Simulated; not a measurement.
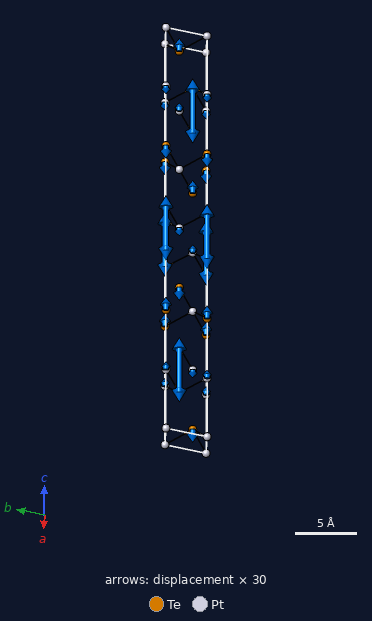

A relaxation of a crystal of Te4Pt3 (set up in R-3m) (coarse preliminary run). The starting structure is drawn; blue arrows show the displacements (the part carried along by the change of the cell is left out), magnified 30 times.

Style: ball-and-stick. Shown: the conventional cell (3 times the calculation's cell), from a free direction. Lengths and directions refer to the drawn axes.

Level of theory: DFT r2SCAN, scalar-relativistic, plane waves, PAW.

The input:
```yaml
crystal:
  lattice:
    - [1.994, 1.1512364368, 11.7966666667]
    - [-1.994, 1.1512364368, 11.7966666667]
    - [0.0, -2.3024728735, 11.7966666667]
  atoms:
    - { symbol: Te, position: [0.443, 0.443, 0.443] }
    - { symbol: Te, position: [0.557, 0.557, 0.557] }
    - { symbol: Te, position: [0.295, 0.295, 0.295] }
    - { symbol: Te, position: [0.705, 0.705, 0.705] }
    - { symbol: Pt, position: [0.0, 0.0, 0.0] }
    - { symbol: Pt, position: [0.146, 0.146, 0.146] }
    - { symbol: Pt, position: [0.854, 0.854, 0.854] }
basis:
  ecutwfc: 500
kpoints:
  mp_grid: { grid: [6, 6, 6] }
hamiltonian:
  xc: r2scan
scf:
  occupations: { method: gaussian, width: 0.1 }
output:
  forces: true
  stress: true
  eigenvalues: true
relax:
  adjacent_minimum: "off"
  f_tol: 0.05
  max_steps: 80
  cell: { stress_tol: 0.5 }
```

Command:
```bash
dft run input.yaml --threads 2 --pin off --max-ram 5120MiB --backend cpu --events-out ev --progress --plain --runs-dir out
```

**Atoms of which element are displaced furthest, and by how much?**

Tellurium: up to 0.16 Å, against 0.02 Å for platinum.

**What did the optimiser do to the structure, and how much energy did it gain?**

The largest moves relative to the cell, 0.16 Å, are those of Te1 and Te2. Te1 goes along +c. Largest moves by element: Te 0.16 Å, Pt 0.02 Å. Cell: a = b 3.988 → 4.012 Å (+0.6 %), c 35.390 → 36.929 Å (+4.3 %). Volume +5.6 %. Some distances before and after: Te1–Pt6 2.637 → 2.610 Å, Te3–Pt5 2.672 → 2.695 Å. Among the angles between lasting bonds that change: Te2–Pt7–Te2 98.2° → 100.5°, Pt7–Te2–Pt7 98.2° → 100.5°. The space group stays R-3m (No. 166). After 4 accepted moves (5 points after the start) the energy has fallen by 0.151 eV per cell of the calculation. Largest force component: 0.77 eV/Å at the start, 0.016 eV/Å at the end. Pressure: 1.70 GPa at the start and 0.09 GPa at the end. The SCF was repeated once at an unchanged geometry on a basis and grid sized afresh for the cell, which shifted the energy by 2.3 meV per cell of the calculation at most.

Timing: the r2SCAN cell relaxation behind this (7 atoms in its input) took 1.7 min on 2 threads of Intel Xeon Platinum 8375C (Ice Lake). The host was shared, so the time is rough. The program was a development build.
